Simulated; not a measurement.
BeTe (space group F-43m, No. 216): the input geometry of an electronic-structure calculation (not necessarily at equilibrium).

```cif
data_structure
_symmetry_space_group_name_H-M 'P 1'
_symmetry_Int_Tables_number 1
_cell_length_a 5.6059
_cell_length_b 5.6059
_cell_length_c 5.6059
_cell_angle_alpha 90.000
_cell_angle_beta 90.000
_cell_angle_gamma 90.000
_cell_volume 176.17
loop_
_atom_site_label
_atom_site_type_symbol
_atom_site_fract_x
_atom_site_fract_y
_atom_site_fract_z
_atom_site_occupancy
Be1 Be 0.00000 0.00000 0.00000 1
Te1 Te 0.25000 0.25000 0.25000 1
Be2 Be 0.00000 0.50000 0.50000 1
Te2 Te 0.25000 0.75000 0.75000 1
Be3 Be 0.50000 0.00000 0.50000 1
Te3 Te 0.75000 0.25000 0.75000 1
Be4 Be 0.50000 0.50000 0.00000 1
Te4 Te 0.75000 0.75000 0.25000 1
```

Describe the stacking along [111], with columns A (0, 0), B (1/3, 2/3), C (2/3, 1/3) of the hexagonal mesh spanned by (a − b)/2 and (b − c)/2.

Be(A) – Te(A) – Be(B) – Te(B) – Be(C) – Te(C) (six layers in 9.71 Å).

Te layers alone: ABC, the cubic close-packed type.

Be: three tetrahedral sites in each hexagonal cell.

Polytype symbol 3C, the symbol of a tetrahedral polytype (number of double layers in the repeat and lattice).

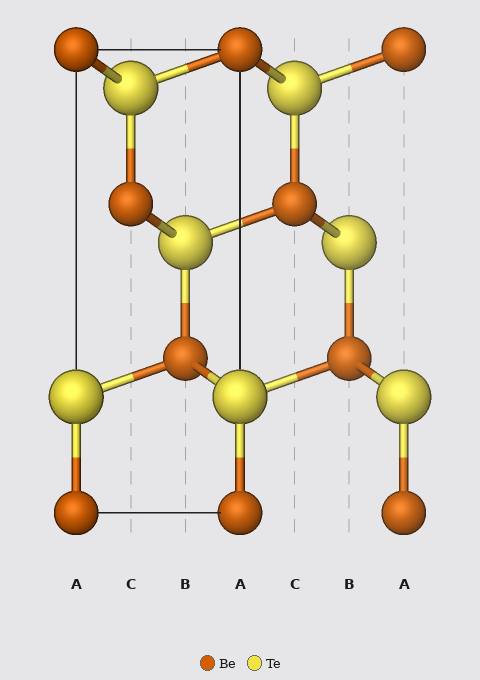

Projection along an edge of the hexagonal mesh, stacking direction [111] upwards. The dashed lines mark the three columns A (0, 0), B (1/3, 2/3) and C (2/3, 1/3). The box is the hexagonal cell of the face-centred cubic lattice. The sequence starts with the first layer at or above the cell's origin.

Run time: a run of the PBEsol single point behind this (32 atoms in its input) took 16 s on 4 threads of Arm Neoverse V1, with a peak memory of 1.5 GiB. Launch command: `dft run input.yaml --threads 4 --pin off --max-ram 6144MiB --backend cpu --events-out ev --progress --plain --runs-dir out`. The host was shared, and the program was a development build.
